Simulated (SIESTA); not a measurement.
## MoTe2: 7 runs along one coordinate

System: MoTe2 (6 atoms in the cell).
Method: Kohn-Sham DFT of a periodic cell, PBE, PseudoDojo 0.4 standard NC, numerical atomic orbitals, no spin polarisation (SIESTA 5.4.2).

The 7 runs differ only in the geometry, by an even scaling of the cell at fixed fractional positions. The structure derives from an entry of the Crystallography Open Database.

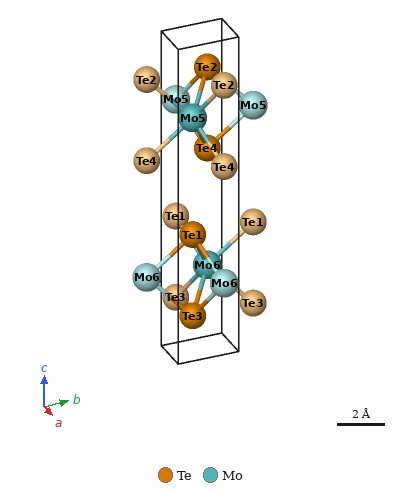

Figure 1. The structure of run 4 (ball-and-stick view of the cell of the calculation, seen slightly off an axis; neighbours outside the cell are drawn fainter; atoms are numbered from 1 in the order of the input).

### Input of run 4
```
SystemName                      Te2Mo
SystemLabel                     Te2Mo
NumberOfSpecies                 2
NumberOfAtoms                   6
%block ChemicalSpeciesLabel
  1  52 Te
  2  42 Mo
%endblock ChemicalSpeciesLabel

LatticeConstant                 1.0 Ang
%block LatticeVectors
     3.5182000000     0.0000000000     0.0000000000
    -1.7591000000     3.0468505756     0.0000000000
     0.0000000000     0.0000000000    13.9736000000
%endblock LatticeVectors
AtomicCoordinatesFormat         Fractional
%block AtomicCoordinatesAndAtomicSpecies
     0.6666666667     0.3333333333     0.3790000000  1  Te
     0.3333333333     0.6666666667     0.8790000000  1  Te
     0.6666666667     0.3333333333     0.1210000000  1  Te
     0.3333333333     0.6666666667     0.6210000000  1  Te
     0.6666666667     0.3333333333     0.7500000000  2  Mo
     0.3333333333     0.6666666667     0.2500000000  2  Mo
%endblock AtomicCoordinatesAndAtomicSpecies

%block kgrid.MonkhorstPack
    9   0   0  0.0
    0   9   0  0.0
    0   0   2  0.0
%endblock kgrid.MonkhorstPack
XC.Functional                   GGA
XC.Authors                      PBE
PAO.BasisSize                   DZDP
PAO.EnergyShift                 0.002 Ry
Mesh.Cutoff                     800 Ry
OccupationFunction              FD
ElectronicTemperature           0.05 eV
MaxSCFIterations                120
SCF.MustConverge                false
SCF.Mixer.Method                Pulay
SCF.Mixer.Weight                0.25
SCF.Mixer.History               8
SCF.DM.Tolerance                5.0e-05
SCF.H.Tolerance                 1.0e-03 eV
WriteForces                     true
Charge.Mulliken                 end
```

Command:
```bash
siesta Te2Mo.fdf > Te2Mo.out 2>&1
```

Run 3 differs from it as follows:
```diff
-     3.5182000000     0.0000000000     0.0000000000
-    -1.7591000000     3.0468505756     0.0000000000
-     0.0000000000     0.0000000000    13.9736000000
+     3.4945872080     0.0000000000     0.0000000000
+    -1.7472936040     3.0264012979     0.0000000000
+     0.0000000000     0.0000000000    13.8798146239
```

### Results, with one run withheld

```csv
run,volume per atom (Å³),"free energy per atom, from the lowest run given (meV)",pressure (GPa),gap on the mesh (eV)
1,23.467,117.62,14.34,0.76
2,23.966,77.92,11.12,0.77
3,24.466,?,?,?
4,24.965,25.57,6.03,0.80
5,25.464,10.40,3.72,0.80
6,25.963,2.21,1.61,0.81
7,26.463,0.00,−0.14,0.82
```

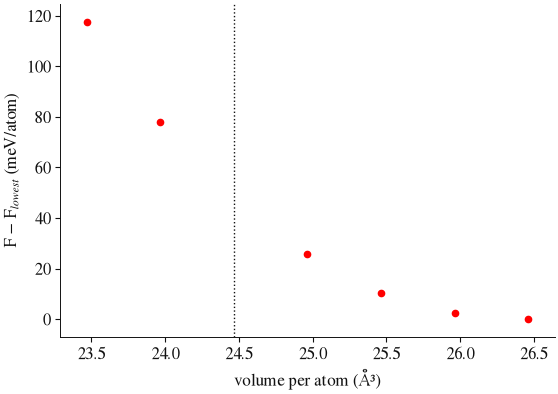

Figure 2. Free energy per atom of the runs given; the dotted line marks run 3.

Estimate the energy of run 3 from the others.

A cubic polynomial in V^(−2/3) (the Birch–Murnaghan form), fitted to the 6 runs given, misses them by at most 0.20 meV per atom. With x = V^(−2/3) − 0.11693 Å⁻², it reads F = 23.747 + 11409 x + 1.3814e+06 x² + 3.4894e+06 x³ (meV per atom). At run 3 it gives 47.58 meV per atom, and the run itself gives 47.85. The slope of the fit gives a pressure −dF/dV of 8.40 GPa there, and the run prints 8.31 GPa. The two needn't agree exactly: the fit is approximate, and the printed stress carries an error of its own. The fit has its minimum at 26.419 Å³ per atom, where V d²F/dV² gives 91.6 GPa. Cell shape and fractional positions are held, so this is the stiffness under even scaling; the relaxed bulk modulus wasn't computed and can be far lower in a crystal of layers, chains or molecules like this one. The gap on the mesh goes, without turning, from 0.76 eV in run 1 to 0.82 eV in run 7; run 3 has 0.79 eV. These are gaps of this functional on this mesh, which can miss the band edges; they aren't the measured gap.

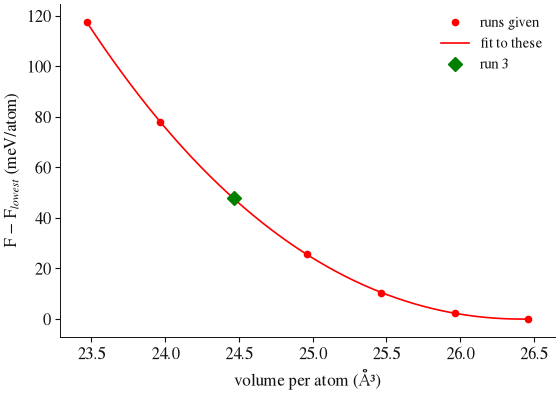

Figure 3. The fit and the withheld run.

### Some lines of the output (run 3)
```
[...]
outcell: Cell volume (Ang**3)        :    146.7932
stepf: Fermi-Dirac step function
siesta: Etot    =    -15230.788844
siesta: FreeEng =    -15230.788871
        iscf     Eharris(eV)        E_KS(eV)     FreeEng(eV)     dDmax    Ef(eV) dHmax(eV)
siesta: E_KS(eV) =           -15237.1235
siesta: E_KS - E_eggbox =    -15237.1235
siesta: Etot    =    -15237.123485
siesta: FreeEng =    -15237.123508
siesta:         Fermi =      -4.424421
siesta: Cell volume =        146.793242 Ang**3
    Orbital volume contribution        =           9.247259 eV
```

Notes: With a small basis of atomic orbitals these values can differ much from converged plane-wave results.

Time and hardware: 7 timed runs behind this (PBE single point; inputs of 6 atoms) took 4.1 to 4.5 min of wall time each (median 4.3 min), on one thread of Arm Neoverse V1. The hosts were shared, so the times are rough.
